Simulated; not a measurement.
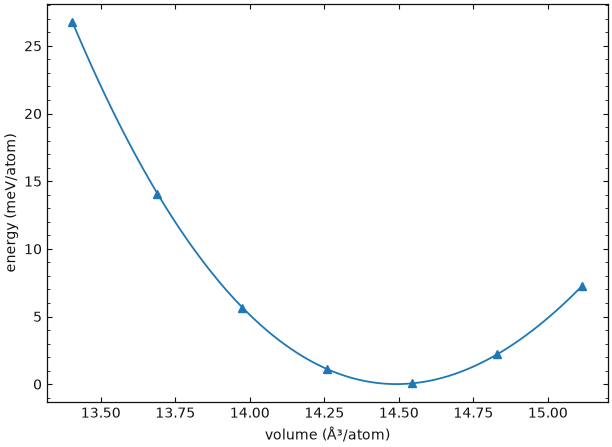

The picture above shows the energy against volume for BeS, space group F-43m (No. 216).

The given structure:
```yaml
crystal:
  lattice:
    - [0.00000, 2.42500, 2.42500]
    - [2.42500, 0.00000, 2.42500]
    - [2.42500, 2.42500, 0.00000]
  atoms:
    - { symbol: S, position: [0.75000, 0.75000, 0.75000] }
    - { symbol: Be, position: [0.00000, 0.00000, 0.00000] }
```

How it was computed, with an electronic-structure code: plane-wave DFT, no spin polarisation; energies at scaled volumes of the given cell, shape and fractions fixed, counted from the fit's minimum, third-order Birch-Murnaghan fit. Level: PBE.

k mesh 9×9×9; occupations Fermi–Dirac; smearing width 0.05 eV; potentials built-in PAW; wave cutoff 420 eV; density cutoff 1680 eV.

This calculation gives: equilibrium volume 14.49 Å³/atom and bulk modulus 92.9 GPa.

Now the level changes from PBE to PBE0. The second calculation uses k mesh 5×5×5, smearing width 0.1 eV and occupations Gaussian. Predict the effect.

The equilibrium volume falls from 14.49 to 14.30 Å³/atom (−1.3 %) and the bulk modulus rises from 92.9 to 99.3 GPa (+6.9 %).

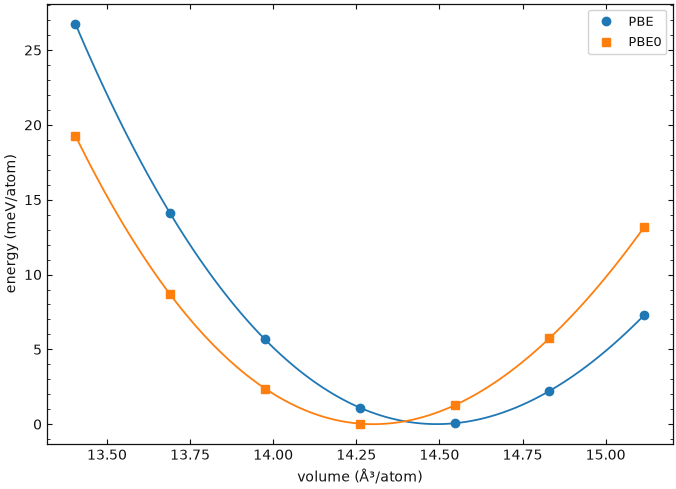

The two results together.

For PBE0, limits of the calculation: coarse k mesh.

V0 and the bulk modulus come from third-order Birch–Murnaghan fits.

Wall times with 2 atoms in the input: PBE single point (7 runs), 1.2 to 2.6 s each; PBE0 single point (7 runs), 7.2 to 8 s each; PBE equation of state, 13 s; PBE0 equation of state, 52 s. They ran on one thread of Arm Neoverse V2 or Intel Xeon at 2.3 GHz. This isn't a like-for-like benchmark. The hosts were shared with other jobs. The program was a development build.
